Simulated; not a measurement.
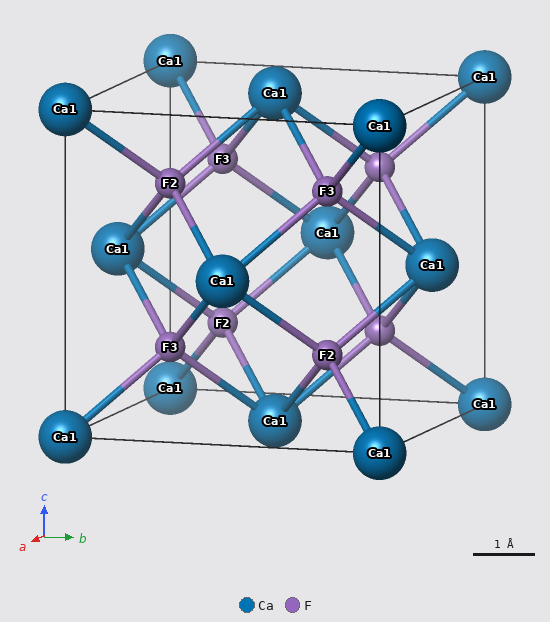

**Figure 1.** The structure as given in the input (ball-and-stick view of the cell 4 times as large as that of the calculation, set on its symmetry axes, seen slightly off an axis; atoms are numbered from 1 in the order of the input). Near neighbours in the crystal (not all of them lie inside the picture): Ca has 8 F at 2.37 Å; F has 4 Ca at 2.37 Å.

## Single-point calculation of CaF2 (charge −0.25)

System: CaF2 (Fm-3m, 3 atoms in the cell, total charge −0.25).
Method: DFT r2SCAN, scalar-relativistic, plane waves, PAW, no spin polarisation.

The structure derives from an entry of the Crystallography Open Database. Figures and captions count atoms from 1; the log counts them from 0 in places.

### Log
```
Engine: dft, aarch64-unknown-linux-gnu
Pseudopotentials: kind: paw
Pseudopotential: Ca, paw, valence charge 10, recommended cutoff 500 eV (meta_gga), Ca.paw
Pseudopotential: F, paw, valence charge 7, recommended cutoff 500 eV (meta_gga), F.paw
Functional definition: r2SCAN
  parameter k0 = 0.174
  parameter k1 = 0.065
  parameter a1 = 4.9479
  exchange = r2scan_x(k0 = k0, k1 = k1, a1 = a1)
  correlation = r2scan_c
Crystal: 3 atoms, lattice volume = 40.738 Å³
Basis set: ecut = 500 eV, 1037 PW (Γ), exchange–correlation on 120×120×120 points (64 copies of the dense FFT grid, shifted against one another)
Bands: 17, of which v1, the nominal top of the filled ones, is band 12 counted from 1 (11 counted from 0)
Symmetry: 48 space group operations
Space group: Fm-3m (ITA 225), of the structure as read, at distance tolerance 3.4e-5 Å
k-points: 47 of 1000
Non-local potential: Ca, projectors of the file, l = 0: 3, l = 1: 2, l = 2: 2
Non-local potential: F, projectors of the file, l = 0: 2, l = 1: 2, l = 2: 1
PAW form: soft (Blöchl's): semilocal exchange-correlation on the pseudo side does not see the compensation charge
PAW frozen core: Ca, regenerated for the run's functional (the file was generated under x = pbe(κ = 0.804, μ = 0.2195149727645171), c = pbe(β = 0.06672455060314922))
PAW frozen core: F, regenerated for the run's functional (the file was generated under x = pbe(κ = 0.804, μ = 0.2195149727645171), c = pbe(β = 0.06672455060314922))
PAW one-centre angular grid: Ca, 302 points (default); XC on 160 Gauss nodes
PAW one-centre angular grid: F, 302 points (default); XC on 160 Gauss nodes
Initial density: superposition of atomic densities (neutral atoms scaled as one to the charged cell's electrons: chi_scale 0, normalization atom), corrected by the library's trained network
Initial wavefunctions: pseudopotential atomic-orbital guess
Functional: x = r2scan, c = r2scan; τ floored in thin density (d = 2e-4 eV/Å³)
SCF iter   1: F=—  HF=-3445.221805 eV  |F-HF|=—  |Δ(HF+E_count)|=         —  Δρ=2.88e-2  dr2=2.34e-1  dr2_τ=4.17e-2  ethr=1.77e-3  ⟨swp⟩=7.1  Hψ=5021  notcnv=0
preconditioner: auto → LDOS  [metal: Δε(μ)=0.033 eV  Ē_g=17.035 eV  σ=0.050 eV  W_gap=0.35  n_scr=14 (ndim 8)  ℏωp=24.9 eV  f_vac=0.116  D(μ)=1.16/eV (n_scr^D=8)  β→1.0]
SCF iter   2: F=—  HF=-3445.304380 eV  |F-HF|=—  |Δ(HF+E_count)|=   8.26e-2  Δρ=2.17e-2  dr2=9.43e-2  dr2_τ=1.16e-2  ethr=9.65e-4  ⟨swp⟩=2.3  Hψ=1945  notcnv=0  defer=23
SCF iter   3: F=—  HF=-3445.274649 eV  |F-HF|=—  |Δ(HF+E_count)|=   2.97e-2  Δρ=1.71e-3  dr2=2.07e-3  dr2_τ=8.38e-5  ethr=3.89e-4  ⟨swp⟩=2.0  Hψ=1483  notcnv=0  defer=23
SCF iter   4: F=—  HF=-3445.274656 eV  |F-HF|=—  |Δ(HF+E_count)|=   6.93e-6  Δρ=5.39e-4  dr2=1.17e-4  dr2_τ=4.74e-6  ethr=8.52e-6  ⟨swp⟩=3.0  Hψ=1483  notcnv=0  defer=23
SCF iter   5: F=—  HF=-3445.274672 eV  |F-HF|=—  |Δ(HF+E_count)|=   1.55e-5  Δρ=1.30e-4  dr2=4.03e-6  dr2_τ=1.00e-6  ethr=4.83e-7  ⟨swp⟩=2.1  Hψ=1212  notcnv=0  defer=23
SCF iter   6: F=—  HF=-3445.274674 eV  |F-HF|=—  |Δ(HF+E_count)|=   2.28e-6  Δρ=1.36e-5  dr2=7.47e-8  dr2_τ=8.51e-9  ethr=4.12e-10  ⟨swp⟩=5.5  Hψ=4168  notcnv=0
SCF iter   7: F=-3445.274674 eV  HF=-3445.274674 eV  |F-HF|=2.51e-9  |Δ(HF+E_count)|=   1.65e-8  Δρ=1.66e-6  dr2=9.02e-10  dr2_τ=1.08e-10  ethr=3.08e-10  ⟨swp⟩=2.4  Hψ=2775  notcnv=0
SCF 1 converged in 7 iterations: F = -3445.274674 eV  dr2 = 9.02e-10
  greatest PAW one-centre occupation: 0.995 electrons in one spin orbital (limit 2), on the Ca atom at site 0 (counted from 0), in its partial waves of l = 0
SCF converged after 7 iterations
Free energy (F): -3445.274674 eV
Harris-Foulkes:  -3445.274674 eV  (|F-HF|=2.51e-9)
Internal energy: -3445.273076 eV  (E = F + TS)
E sigma→0 (E₀):  -3445.273875 eV
Entropy (-TS):   -0.001598 eV (-0.533 meV/atom)
Fermi energy:    11.513919 eV
--- Per-component energies (eV) ---
  E_band       = -207.988450
  E_kinetic    = 700.909872
  E_local      = -1789.590464  (includes V_loc(G=0)·N_el)
  E_nonlocal   = 209.119431
  E_hartree    = 637.668376
  E_xc         = -299.350822
  E_vxc        = -432.017718  (∫ρ·V_xc dr)
  E_paw        = -1270.357750  (= ΣΔE_a)
  E_vpaw       = -200.651469  (= ΣTr[D̂ρ^β])
  E_aug_tail   = 0.002091  (compensation charges beyond the density's cutoff)
  E_vtau       = 28.903170  (kinetic-family band-sum trace: ∫τ·v_τ [+ j·A + Jᵃ·Aᵃ] dr)
  E_ewald      = -1633.390363
  E_core_change = -0.283448  (= ΣΔE_core)
  E_smearing   = -0.001598  (= −TS)
  E_closure    = 0.000000  (closes the sum)
  E_deformation_potential = -3.767960  (in the stress; not in F)
  Σ components = -3445.274674   (vs F -3445.274674, Δ=0.00e0)
--- Forces (eV/Å), atoms counted from 1 ---
  atom   1  Ca    -0.00000000     0.00000000     0.00000000
  atom   2  F     -0.00000000    -0.00000000    -0.00000000
  atom   3  F     -0.00000000     0.00000000     0.00000000
  max |Σ_I F_I| component: 1.04e-17 eV/Å
--- Stress (GPa, compression-positive) ---
       -2.066296      -0.000000      -0.000000
       -0.000000      -2.066296      -0.000000
       -0.000000       0.000000      -2.066296
  P = ⅓ Tr σ = -2.0663 GPa (-20.663 kbar)
--- Band table (eV; the first three rows and the last of 47) ---
  k-point 0: bands = ["-34.4586", "-18.4227", "-17.6760", "-14.5176", "-14.5176", "-14.5176", "0.5399", "0.5399", "0.5399", "2.3821", "2.3821", "2.3821", "10.4068", "12.6687", "12.6687", "14.9013", "14.9013"]
  k-point 1: bands = ["-34.4553", "-18.4401", "-17.6995", "-14.5217", "-14.5217", "-14.4839", "0.5852", "0.5852", "0.6217", "2.2648", "2.3364", "2.3364", "10.6672", "12.6858", "12.6858", "14.7984", "14.8751"]
  k-point 2: bands = ["-34.4468", "-18.4740", "-17.7750", "-14.5323", "-14.5323", "-14.3919", "0.7102", "0.7102", "0.8325", "1.9864", "2.2125", "2.2125", "11.3230", "12.7311", "12.7311", "14.5808", "14.8063"]
  k-point 46: bands = ["-34.4133", "-18.4447", "-18.2368", "-14.6257", "-14.3639", "-14.1626", "0.2726", "0.6127", "1.4007", "1.8029", "2.3641", "2.5603", "11.6049", "13.2821", "13.4102", "13.7605", "14.5637"]
--- Bader charges: 3 sites ---
  site symbol  charge [e]  shift [e]
     0     Ca      1.5995     0.0005
     1      F     -0.9247     0.0002
     2      F     -0.9247     0.0002
  estimated error of the sums over rays = 1.8e-4 e
```

This output came from the following input.

### Input file
```yaml
crystal:
  lattice:
    - [0.0, 2.731, 2.731]
    - [2.731, 0.0, 2.731]
    - [2.731, 2.731, 0.0]
  atoms:
    - { symbol: Ca, position: [0.0, 0.0, 0.0] }
    - { symbol: F, position: [0.25, 0.25, 0.25] }
    - { symbol: F, position: [0.75, 0.75, 0.75] }
total_charge: -0.25
basis:
  ecutwfc: 500
  fft_grid_basis: typed
kpoints:
  mp_grid: { grid: [10, 10, 10] }
hamiltonian:
  xc: r2scan
scf:
  occupations: { method: gaussian, width: 0.05 }
output:
  forces: true
  stress: true
  eigenvalues: true
  bader: true
  write_density: true
  volumetric_format: npy
```

Run as:
```bash
dft run input.yaml --threads 1 --pin off --max-ram 2560MiB --backend cpu --events-out ev --progress --plain --runs-dir out
```

### Results in brief

```csv
quantity,value
outcome,converged
space group (tolerance 0.01 Å),Fm-3m (225)
electrons treated,24.250
free energy,−3445.2747 eV
Fermi energy,11.514 eV
gap on the k-point mesh,none (metallic)
pressure,−2.07 GPa
largest force (length of the vector),under 0.001 eV/Å
hardware,"1 thread of Arm Neoverse V1, 24 GiB of memory available, shared host"
wall time,14 s
peak memory,0.42 GiB
```
